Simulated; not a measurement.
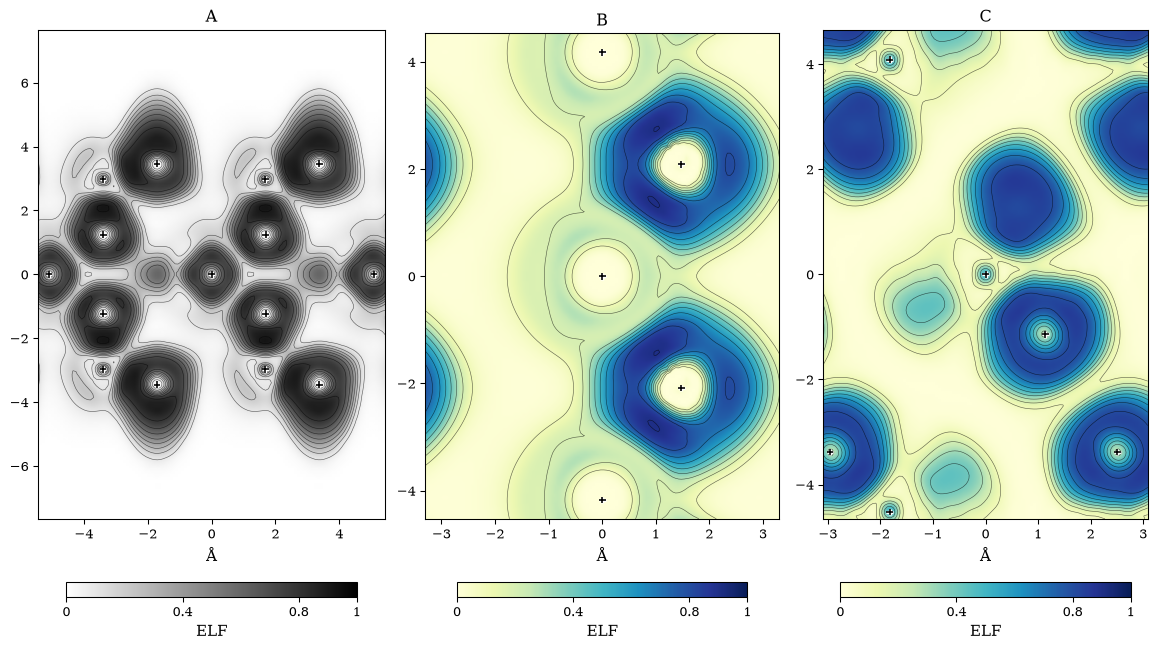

The ELF of 3 systems, each on a plane through atoms (crosses mark nuclei in the plane).

Method: DFT, r2SCAN, plane waves, PAW.

System 1: Si2MoN4 (slab), the (110) plane of the calculation cell, a cut from vacuum to vacuum. Started from the MoSi2N4-type monolayer prototype, which need not be the ambient phase; changed on purpose from its base cell (uniaxial x strain +2.0%); computed without spin polarisation.

System 2: SiO2, the (110) plane of the conventional cell. Space group P3₁21; a cell that goes back to a database of computed crystals (as listed there, or changed since), not necessarily the ambient phase; started from the database structure prototype, which need not be the ambient phase; changed on purpose from its base cell (hydrostatic strain +1.0%).

```
CELL_PARAMETERS angstrom
4.96874 0.00000 0.00000
-2.48437 4.30306 0.00000
0.00000 0.00000 5.46910
ATOMIC_POSITIONS crystal
Si 0.52576 0.52576 0.00000
Si 0.00000 0.47424 0.66667
Si 0.47424 0.00000 0.33333
O 0.25995 0.41529 0.79211
O 0.58471 0.84466 0.12545
O 0.15534 0.74005 0.45878
O 0.41529 0.25995 0.20789
O 0.74005 0.15534 0.54122
O 0.84466 0.58471 0.87455
```

System 3: InP, the (011) plane of the conventional cell. Space group F-43m; started from the zincblende prototype, which need not be the ambient phase.

```xyz
8
Lattice="5.9076 0.0000 0.0000 0.0000 0.0000 -5.9076 0.0000 5.9076 0.0000" Properties=species:S:1:pos:R:3 pbc="T T T"
In    2.9538    0.0000   -2.9538
In    0.0000    2.9538   -2.9538
In    0.0000    0.0000    0.0000
In    2.9538    2.9538    0.0000
P     1.4769    1.4769   -4.4307
P     4.4307    4.4307   -4.4307
P     4.4307    1.4769   -1.4769
P     1.4769    4.4307   -1.4769
```

Match each panel to its system.

Panel A is system 1, Si2MoN4: the plane holds Mo, N and Si. Si–N (1.74 Å): the ELF peaks at about 0.90 between the atoms; a polar covalent bond. Panel B is system 3, InP: the plane holds In and P. In–P (2.56 Å): the ELF peaks at about 0.90 in the valence shell of P, 0.9 Å from its nucleus, and is about 0.55 at the midpoint. Panel C is system 2, SiO2: the plane holds Si and O. Si–O (1.62 Å): the ELF peaks at about 0.85 between the atoms (a shared but strongly polarised pair).

Timing: 3 timed runs behind this (r2SCAN single point; inputs of 2 to 9 atoms) needed 2.5 to 37 s of wall time each, on 2 threads of AMD EPYC 7R13 (Zen 3). Launch command: `dft run input.yaml --threads 2 --pin off --max-ram 29491MiB --backend cpu --events-out ev --progress --plain --runs-dir out`. The hosts were shared, and the program was a development build.
